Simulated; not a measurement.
# Run report: Li₃Sb, molecular dynamics (part 1 of 2)

Li₃Sb (P6₃/mmc, 16 atoms in the cell), computed with DFT PBE, scalar-relativistic, plane waves, PAW, no spin polarisation.

The structure derives from an entry of the Crystallography Open Database. Some settings of this run were made unusual or wrong on purpose. Figures and captions count atoms from 1; the log counts them from 0 in places.

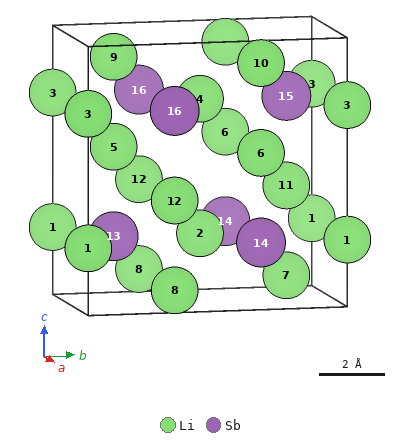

Fig. 1: The structure as given in the input (spheres-only view of the cell of the calculation, seen slightly off an axis; atoms are numbered from 1 in the order of the input).

The input
```yaml
crystal:
  lattice:
    - [2.3660676763, 4.0981494295, 0.0]
    - [-7.0982030289, 4.0981494295, 0.0]
    - [0.0, 0.0, 8.3640280937]
  atoms:
    - { symbol: Li, position: [0.0, 0.0, 0.25] }
    - { symbol: Li, position: [0.5, 0.5, 0.25] }
    - { symbol: Li, position: [0.0, 0.0, 0.75] }
    - { symbol: Li, position: [0.5, 0.5, 0.75] }
    - { symbol: Li, position: [0.5, 0.1666666667, 0.583] }
    - { symbol: Li, position: [1.0, 0.6666666667, 0.583] }
    - { symbol: Li, position: [0.5, 0.8333333333, 0.083] }
    - { symbol: Li, position: [0.0, 0.3333333333, 0.083] }
    - { symbol: Li, position: [0.5, 0.1666666667, 0.917] }
    - { symbol: Li, position: [1.0, 0.6666666667, 0.917] }
    - { symbol: Li, position: [0.5, 0.8333333333, 0.417] }
    - { symbol: Li, position: [0.0, 0.3333333333, 0.417] }
    - { symbol: Sb, position: [0.5, 0.1666666667, 0.25] }
    - { symbol: Sb, position: [1.0, 0.6666666667, 0.25] }
    - { symbol: Sb, position: [0.5, 0.8333333333, 0.75] }
    - { symbol: Sb, position: [0.0, 0.3333333333, 0.75] }
basis:
  ecutwfc: 420
kpoints:
  mp_grid: { grid: [2, 2, 2], shift: [0.5, 0.5, 0.5] }
hamiltonian:
  xc: pbe
scf:
  occupations: { method: fermi_dirac, width: 0.0689 }
  lower_state_search: "off"
  convergence: { dr2_threshold: 1.0e-07 }
output:
  forces: true
  stress: true
md:
  timestep: 6.0
  n_steps: 30
  ensemble: nvt_langevin
  temperature: 800.0
  initial_velocities: maxwell_boltzmann
  seed: 33346
  friction: 0.005
```

Run on 4 threads of an Arm (aarch64) CPU, shared host.

Launch command:
```bash
dft run input.yaml --threads 4 --pin off --max-ram 5120MiB --backend cpu --events-out ev --progress --plain --runs-dir out
```

What the program printed
```
Warning: md: disabling space-group detection — thermal motion breaks the input geometry's symmetry, so no spatial operation reduces the k-mesh or symmetrises the density; time reversal is kept, so that k and −k are solved as one point where they differ and the mesh holds both, and exact exchange and, on two spinor components, a DFT+U term hold to it where the run has them: on two components no moment then forms, and a state that bears one, which a typed moment (crystal.atoms[].spin; refused beside efield: under a hybrid functional) reaches, can lie lower, under hf by electronvolts; crystal.symmetry.detect: false (a key that needs symmetry detection or time reversal refuses this as the deck is read) with time_reversal: false beside it drops time reversal too
Warning: output.stress: scf.convergence.dr2_threshold = 1e-7 eV (the SCF's general default) is looser than the 1.6e-9 eV advised for a printed stress (1e-10 eV for each atom of the cell: 16). What an SCF threshold leaves in a stress goes as its square root, and in the free energy as the threshold itself, and one threshold admits the most on a small cell: of the crystals measured, under no hybrid functional and no lock of the moments, on runs that ended without the residual-converged pass, on stresses that held no estimate of that error, the worst erred by over 100 MPa in a component at 1e-7 eV an atom and by under 5 at 1e-10. Set scf.convergence.dr2_threshold to 1.6e-9 eV or tighter. The threshold is an SCF's pass mark: one that does not reach it within its budget of iterations ends unconverged, or closes short of it on a stop that the run arms, and scf.convergence.dr2_threshold's page says what that costs each kind of run
Engine: dft, aarch64-unknown-linux-gnu
Pseudopotentials: kind: paw
Pseudopotential: Li, paw, valence charge 3, recommended cutoff 420 eV (normal), Li.paw
Pseudopotential: Sb, paw, valence charge 15, recommended cutoff 420 eV (normal), Sb.paw
Functional definition: PBE
  parameter kappa = 0.804
  parameter beta = 0.06672455060314922
  exchange = pbe_x(kappa = kappa, mu = beta*pi^2/3)
  correlation = pbe_c(beta = beta)
Crystal: 16 atoms, lattice volume = 324.407 Å³
Basis set: ecut = 420 eV, 6327 PW (Γ), exchange–correlation on 64×120×120 points (8 copies of the dense FFT grid, shifted against one another)
Bands: 64, of which v1, the nominal top of the filled ones, is band 48 counted from 1 (47 counted from 0)
Symmetry: 1 space group operations
k-points: 4 of 8 (time reversal used)
Non-local potential: Li, projectors of the file, l = 0: 3, l = 1: 2, l = 2: 1
Non-local potential: Sb, projectors of the file, l = 0: 2, l = 1: 2, l = 2: 2, l = 3: 2
PAW form: soft (Blöchl's): semilocal exchange-correlation on the pseudo side does not see the compensation charge
PAW one-centre angular grid: Li, 110 points (default); XC on 64 Gauss nodes
PAW one-centre angular grid: Sb, 590 points (default); XC on 64 Gauss nodes
Initial density: superposition of atomic densities (neutral atoms: chi_scale 0, normalization atom), corrected by the library's trained network
Initial wavefunctions: pseudopotential atomic-orbital guess
Functional: x = pbe(κ = 0.804, μ = 0.2195149727645171), c = pbe(β = 0.06672455060314922)
SCF iter   1: F=—  HF=-28405.005810 eV  |F-HF|=—  |Δ(HF+E_count)|=         —  Δρ=2.56e-3  dr2=4.17e-2  ethr=1.77e-3  ⟨swp⟩=16.0  Hψ=1532  notcnv=0
preconditioner: auto → Resta (q_TF=auto, 2.227 Å⁻¹)  ε∞=3.7  [insulator: Δε(μ)=1.983 eV  Ē_g=7.150 eV  σ=0.069 eV  W_gap=1.00  n_scr=66 (ndim 8)  ℏωp=11.7 eV  f_vac=0.002  D(μ)=0.00/eV (n_scr^D=0)  ε∞_Penn≈3.7]
SCF iter   2: F=—  HF=-28405.002137 eV  |F-HF|=—  |Δ(HF+E_count)|=   3.67e-3  Δρ=1.56e-3  dr2=1.57e-2  ethr=4.35e-5  ⟨swp⟩=1.0  Hψ=296  notcnv=0
SCF iter   3: F=—  HF=-28405.000658 eV  |F-HF|=—  |Δ(HF+E_count)|=   1.48e-3  Δρ=2.64e-4  dr2=3.26e-4  ethr=1.64e-5  ⟨swp⟩=2.0  Hψ=292  notcnv=0
SCF iter   4: F=—  HF=-28405.000658 eV  |F-HF|=—  |Δ(HF+E_count)|=   9.78e-8  Δρ=7.71e-5  dr2=3.18e-5  ethr=3.39e-7  ⟨swp⟩=2.0  Hψ=288  notcnv=0
SCF iter   5: F=—  HF=-28405.000838 eV  |F-HF|=—  |Δ(HF+E_count)|=   1.80e-4  Δρ=1.99e-5  dr2=1.41e-6  ethr=3.31e-8  ⟨swp⟩=3.0  Hψ=420  notcnv=0
SCF iter   6: F=—  HF=-28405.000839 eV  |F-HF|=—  |Δ(HF+E_count)|=   2.36e-7  Δρ=5.91e-6  dr2=1.43e-7  ethr=1.47e-9  ⟨swp⟩=2.0  Hψ=324  notcnv=0
SCF iter   7: F=-28405.000839 eV  HF=-28405.000839 eV  |F-HF|=3.19e-9  |Δ(HF+E_count)|=   8.21e-8  Δρ=1.12e-6  dr2=7.17e-9  ethr=1.04e-10  ⟨swp⟩=4.0  Hψ=714  notcnv=0
SCF 1 converged in 7 iterations: F = -28405.000839 eV  dr2 = 7.17e-9
  greatest PAW one-centre occupation: 1.000 electrons in one spin orbital (limit 2), on the Li atom at site 1 (counted from 0), in its partial waves of l = 0
md step     0: t =     0.00 fs  T =   750.0 K  F+E_penalty+E_count = -28405.00083876 eV  E_kin = 1.551120 eV  P_inst = -0.3738 GPa  (7 SCF iters)
Initial density: handed on by an earlier stage of this run
Initial wavefunctions: those handed on with the density
iter 1 solved again at ethr=1.85e-4 eV; its pass at ethr=3.10e-3 eV (dr2=1.77e-1 eV) is discarded
SCF iter   1: F=—  HF=-28404.918627 eV  |F-HF|=—  |Δ(HF+E_count)|=         —  Δρ=4.65e-3  dr2=1.81e-1  ethr=1.85e-4  ⟨swp⟩=3.0  Hψ=1233  notcnv=0
preconditioner: auto → Resta (q_TF=auto, 2.227 Å⁻¹)  ε∞=3.6  [insulator: Δε(μ)=1.955 eV  Ē_g=7.173 eV  σ=0.069 eV  W_gap=1.00  n_scr=66 (ndim 8)  ℏωp=11.7 eV  f_vac=0.001  D(μ)=0.00/eV (n_scr^D=0)  ε∞_Penn≈3.6]
SCF iter   2: F=—  HF=-28404.880701 eV  |F-HF|=—  |Δ(HF+E_count)|=   3.79e-2  Δρ=2.30e-3  dr2=3.28e-2  ethr=1.85e-4  ⟨swp⟩=2.0  Hψ=324  notcnv=0
SCF iter   3: F=—  HF=-28404.873202 eV  |F-HF|=—  |Δ(HF+E_count)|=   7.50e-3  Δρ=4.99e-4  dr2=1.39e-3  ethr=3.41e-5  ⟨swp⟩=2.0  Hψ=304  notcnv=0
SCF iter   4: F=—  HF=-28404.872958 eV  |F-HF|=—  |Δ(HF+E_count)|=   2.43e-4  Δρ=1.17e-4  dr2=7.12e-5  ethr=1.44e-6  ⟨swp⟩=2.0  Hψ=318  notcnv=0
SCF iter   5: F=—  HF=-28404.872952 eV  |F-HF|=—  |Δ(HF+E_count)|=   6.53e-6  Δρ=3.63e-5  dr2=7.08e-6  ethr=7.42e-8  ⟨swp⟩=3.0  Hψ=448  notcnv=0
SCF iter   6: F=—  HF=-28404.872953 eV  |F-HF|=—  |Δ(HF+E_count)|=   9.31e-7  Δρ=1.05e-5  dr2=6.31e-7  ethr=7.38e-9  ⟨swp⟩=2.0  Hψ=400  notcnv=0
SCF iter   7: F=-28404.872953 eV  HF=-28404.872953 eV  |F-HF|=7.87e-9  |Δ(HF+E_count)|=   1.79e-7  Δρ=3.38e-6  dr2=5.87e-8  ethr=1.04e-10  ⟨swp⟩=5.0  Hψ=748  notcnv=0
SCF 2 converged in 7 iterations: F = -28404.872953 eV  dr2 = 5.87e-8
  greatest PAW one-centre occupation: 1.000 electrons in one spin orbital (limit 2), on the Li atom at site 3 (counted from 0), in its partial waves of l = 0
md step     1: t =     6.00 fs  T =   602.2 K  F+E_penalty+E_count = -28404.87295306 eV  E_kin = 1.245509 eV  P_inst = -0.3354 GPa  (7 SCF iters)
[... from here on the SCF iterations and repeated set-up lines of each step are left out, up to the last step ...]
SCF 3 converged in 7 iterations: F = -28404.530030 eV  dr2 = 5.15e-8
md step     2: t =    12.00 fs  T =   502.9 K  F+E_penalty+E_count = -28404.53003015 eV  E_kin = 1.040108 eV  P_inst = -0.0324 GPa  (7 SCF iters)
SCF 4 converged in 7 iterations: F = -28404.125815 eV  dr2 = 3.98e-8
md step     3: t =    18.00 fs  T =   314.2 K  F+E_penalty+E_count = -28404.12581520 eV  E_kin = 0.649868 eV  P_inst = 0.2634 GPa  (7 SCF iters)
SCF 5 converged in 7 iterations: F = -28403.880044 eV  dr2 = 1.85e-8
md step     4: t =    24.00 fs  T =   229.3 K  F+E_penalty+E_count = -28403.88004388 eV  E_kin = 0.474138 eV  P_inst = 0.4671 GPa  (7 SCF iters)
SCF 6 converged in 6 iterations: F = -28403.867746 eV  dr2 = 1.16e-8
md step     5: t =    30.00 fs  T =   274.3 K  F+E_penalty+E_count = -28403.86774610 eV  E_kin = 0.567213 eV  P_inst = 0.5297 GPa  (6 SCF iters)
SCF 7 converged in 6 iterations: F = -28403.998727 eV  dr2 = 1.22e-8
md step     6: t =    36.00 fs  T =   428.0 K  F+E_penalty+E_count = -28403.99872682 eV  E_kin = 0.885083 eV  P_inst = 0.5169 GPa  (6 SCF iters)
SCF 8 converged in 6 iterations: F = -28404.090498 eV  dr2 = 8.94e-9
md step     7: t =    42.00 fs  T =   466.1 K  F+E_penalty+E_count = -28404.09049834 eV  E_kin = 0.963892 eV  P_inst = 0.4484 GPa  (6 SCF iters)
SCF 9 converged in 6 iterations: F = -28404.088365 eV  dr2 = 1.13e-8
md step     8: t =    48.00 fs  T =   465.4 K  F+E_penalty+E_count = -28404.08836544 eV  E_kin = 0.962570 eV  P_inst = 0.4169 GPa  (6 SCF iters)
SCF 10 converged in 6 iterations: F = -28404.056643 eV  dr2 = 1.03e-8
md step     9: t =    54.00 fs  T =   418.2 K  F+E_penalty+E_count = -28404.05664280 eV  E_kin = 0.864831 eV  P_inst = 0.3576 GPa  (6 SCF iters)
SCF 11 converged in 7 iterations: F = -28404.093923 eV  dr2 = 2.34e-8
md step    10: t =    60.00 fs  T =   436.7 K  F+E_penalty+E_count = -28404.09392274 eV  E_kin = 0.903065 eV  P_inst = 0.2641 GPa  (7 SCF iters)
SCF 12 converged in 6 iterations: F = -28404.166557 eV  dr2 = 9.92e-9
md step    11: t =    66.00 fs  T =   444.0 K  F+E_penalty+E_count = -28404.16655685 eV  E_kin = 0.918207 eV  P_inst = 0.1241 GPa  (6 SCF iters)
SCF 13 converged in 6 iterations: F = -28404.232853 eV  dr2 = 1.02e-8
md step    12: t =    72.00 fs  T =   544.3 K  F+E_penalty+E_count = -28404.23285325 eV  E_kin = 1.125604 eV  P_inst = 0.0423 GPa  (6 SCF iters)
SCF 14 converged in 6 iterations: F = -28404.277109 eV  dr2 = 1.46e-8
md step    13: t =    78.00 fs  T =   565.8 K  F+E_penalty+E_count = -28404.27710926 eV  E_kin = 1.170119 eV  P_inst = -0.0734 GPa  (6 SCF iters)
SCF 15 converged in 5 iterations: F = -28404.296544 eV  dr2 = 9.25e-8
md step    14: t =    84.00 fs  T =   624.4 K  F+E_penalty+E_count = -28404.29654390 eV  E_kin = 1.291386 eV  P_inst = -0.1372 GPa  (5 SCF iters)
SCF 16 converged in 6 iterations: F = -28404.249415 eV  dr2 = 1.31e-8
md step    15: t =    90.00 fs  T =   559.6 K  F+E_penalty+E_count = -28404.24941465 eV  E_kin = 1.157344 eV  P_inst = -0.2270 GPa  (6 SCF iters)
SCF 17 converged in 6 iterations: F = -28404.110464 eV  dr2 = 8.93e-9
md step    16: t =    96.00 fs  T =   431.2 K  F+E_penalty+E_count = -28404.11046438 eV  E_kin = 0.891857 eV  P_inst = -0.2454 GPa  (6 SCF iters)
SCF 18 converged in 6 iterations: F = -28403.931367 eV  dr2 = 1.50e-8
md step    17: t =   102.00 fs  T =   462.9 K  F+E_penalty+E_count = -28403.93136712 eV  E_kin = 0.957302 eV  P_inst = -0.0706 GPa  (6 SCF iters)
SCF 19 converged in 6 iterations: F = -28403.818512 eV  dr2 = 9.76e-9
md step    18: t =   108.00 fs  T =   434.2 K  F+E_penalty+E_count = -28403.81851152 eV  E_kin = 0.897928 eV  P_inst = 0.0409 GPa  (6 SCF iters)
SCF 20 converged in 5 iterations: F = -28403.806788 eV  dr2 = 9.30e-8
md step    19: t =   114.00 fs  T =   442.8 K  F+E_penalty+E_count = -28403.80678751 eV  E_kin = 0.915746 eV  P_inst = 0.0993 GPa  (5 SCF iters)
SCF 21 converged in 7 iterations: F = -28403.843482 eV  dr2 = 2.02e-8
md step    20: t =   120.00 fs  T =   480.2 K  F+E_penalty+E_count = -28403.84348216 eV  E_kin = 0.993036 eV  P_inst = 0.1247 GPa  (7 SCF iters)
SCF 22 converged in 5 iterations: F = -28403.914025 eV  dr2 = 8.87e-8
md step    21: t =   126.00 fs  T =   490.6 K  F+E_penalty+E_count = -28403.91402460 eV  E_kin = 1.014687 eV  P_inst = 0.0963 GPa  (5 SCF iters)
SCF 23 converged in 6 iterations: F = -28403.990672 eV  dr2 = 1.72e-8
md step    22: t =   132.00 fs  T =   496.3 K  F+E_penalty+E_count = -28403.99067162 eV  E_kin = 1.026416 eV  P_inst = 0.0546 GPa  (6 SCF iters)
SCF 24 converged in 5 iterations: F = -28404.059866 eV  dr2 = 9.78e-8
md step    23: t =   138.00 fs  T =   566.5 K  F+E_penalty+E_count = -28404.05986558 eV  E_kin = 1.171530 eV  P_inst = 0.0491 GPa  (5 SCF iters)
SCF 25 converged in 6 iterations: F = -28404.082477 eV  dr2 = 1.91e-8
md step    24: t =   144.00 fs  T =   580.2 K  F+E_penalty+E_count = -28404.08247703 eV  E_kin = 1.200038 eV  P_inst = 0.0360 GPa  (6 SCF iters)
SCF 26 converged in 6 iterations: F = -28404.102066 eV  dr2 = 6.10e-9
md step    25: t =   150.00 fs  T =   655.9 K  F+E_penalty+E_count = -28404.10206583 eV  E_kin = 1.356500 eV  P_inst = 0.0718 GPa  (6 SCF iters)
SCF 27 converged in 5 iterations: F = -28404.085216 eV  dr2 = 7.39e-8
md step    26: t =   156.00 fs  T =   617.6 K  F+E_penalty+E_count = -28404.08521619 eV  E_kin = 1.277303 eV  P_inst = 0.0596 GPa  (5 SCF iters)
SCF 28 converged in 6 iterations: F = -28404.015658 eV  dr2 = 8.40e-9
md step    27: t =   162.00 fs  T =   540.5 K  F+E_penalty+E_count = -28404.01565757 eV  E_kin = 1.117805 eV  P_inst = 0.0556 GPa  (6 SCF iters)
SCF 29 converged in 6 iterations: F = -28403.916828 eV  dr2 = 8.03e-9
md step    28: t =   168.00 fs  T =   502.1 K  F+E_penalty+E_count = -28403.91682796 eV  E_kin = 1.038391 eV  P_inst = 0.1129 GPa  (6 SCF iters)
SCF 30 converged in 5 iterations: F = -28403.794922 eV  dr2 = 8.56e-8
md step    29: t =   174.00 fs  T =   400.0 K  F+E_penalty+E_count = -28403.79492234 eV  E_kin = 0.827314 eV  P_inst = 0.1377 GPa  (5 SCF iters)
iter 1 solved again at ethr=3.33e-5 eV; its pass at ethr=3.10e-3 eV (dr2=3.20e-2 eV) is discarded
SCF iter   1: F=—  HF=-28403.734669 eV  |F-HF|=—  |Δ(HF+E_count)|=         —  Δρ=3.03e-3  dr2=3.34e-2  ethr=3.33e-5  ⟨swp⟩=3.5  Hψ=1210  notcnv=0
preconditioner: auto → Resta (q_TF=auto, 2.227 Å⁻¹)  ε∞=3.7  [insulator: Δε(μ)=1.595 eV  Ē_g=7.091 eV  σ=0.069 eV  W_gap=1.00  n_scr=66 (ndim 8)  ℏωp=11.7 eV  f_vac=0.005  D(μ)=0.00/eV (n_scr^D=0)  ε∞_Penn≈3.7]
SCF iter   2: F=—  HF=-28403.729406 eV  |F-HF|=—  |Δ(HF+E_count)|=   5.26e-3  Δρ=1.64e-3  dr2=1.04e-2  ethr=3.33e-5  ⟨swp⟩=1.0  Hψ=256  notcnv=0
SCF iter   3: F=—  HF=-28403.727390 eV  |F-HF|=—  |Δ(HF+E_count)|=   2.02e-3  Δρ=1.64e-4  dr2=1.31e-4  ethr=1.08e-5  ⟨swp⟩=2.0  Hψ=317  notcnv=0
SCF iter   4: F=—  HF=-28403.727378 eV  |F-HF|=—  |Δ(HF+E_count)|=   1.17e-5  Δρ=6.59e-5  dr2=1.89e-5  ethr=1.36e-7  ⟨swp⟩=2.0  Hψ=380  notcnv=0
SCF iter   5: F=—  HF=-28403.727386 eV  |F-HF|=—  |Δ(HF+E_count)|=   7.73e-6  Δρ=1.51e-5  dr2=2.34e-6  ethr=1.97e-8  ⟨swp⟩=3.0  Hψ=444  notcnv=0
SCF iter   6: F=—  HF=-28403.727386 eV  |F-HF|=—  |Δ(HF+E_count)|=   1.29e-7  Δρ=5.23e-6  dr2=1.60e-7  ethr=2.44e-9  ⟨swp⟩=2.0  Hψ=360  notcnv=0
SCF iter   7: F=-28403.727386 eV  HF=-28403.727386 eV  |F-HF|=2.13e-9  |Δ(HF+E_count)|=   5.89e-8  Δρ=1.48e-6  dr2=1.32e-8  ethr=1.04e-10  ⟨swp⟩=4.2  Hψ=717  notcnv=0
SCF 31 converged in 7 iterations: F = -28403.727386 eV  dr2 = 1.32e-8
md step    30: t =   180.00 fs  T =   432.0 K  F+E_penalty+E_count = -28403.72738600 eV  E_kin = 0.893497 eV  P_inst = 0.1801 GPa  (7 SCF iters)
```

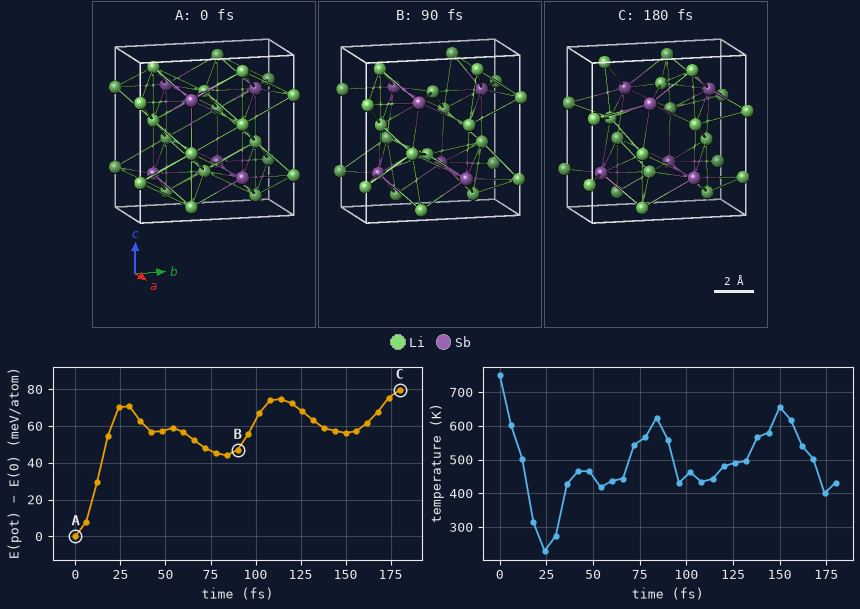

Fig. 2: Frames of the molecular dynamics (ball-and-stick, simulation cell, seen slightly off an axis) above the curves, on which the letters mark them. The trajectory kept here has 31 frames over 180 fs. The temperature starts at 750 K, ranges from 229 to 750 K and averages 506 K over the second half. The potential energy ends 79.6 meV/atom above its first value. With the common drift removed, the root-mean-square displacement is 0.37 Å, and Li3 has moved furthest (0.84 Å).

```
SCF converged after 7 iterations
Free energy (F): -28403.727386 eV
Harris-Foulkes:  -28403.727386 eV  (|F-HF|=2.13e-9)
Internal energy: -28403.727367 eV  (E = F + TS)
E sigma→0 (E₀):  -28403.727377 eV
Entropy (-TS):   -0.000019 eV (-0.001 meV/atom)
Fermi energy:    4.527618 eV
--- Per-component energies (eV) ---
  E_band       = -1923.343931
  E_kinetic    = 1092.956904
  E_local      = -9421.029496  (includes V_loc(G=0)·N_el)
  E_nonlocal   = 1055.248820
  E_hartree    = 4022.963728
  E_xc         = -682.936367
  E_vxc        = -552.046727  (∫ρ·V_xc dr)
  E_paw        = -18561.312674  (= ΣΔE_a)
  E_vpaw       = -2144.401618  (= ΣTr[D̂ρ^β])
  E_aug_tail   = 0.000175  (compensation charges beyond the density's cutoff)
  E_ewald      = -5909.618458
  E_smearing   = -0.000019  (= −TS)
  E_closure    = -0.000000  (closes the sum)
  Σ components = -28403.727386   (vs F -28403.727386, Δ=0.00e0)
```

The PBE dynamics run behind this (16 atoms in its input) needed 71 s of wall time on 4 threads (processor not recorded). The program was a development build.
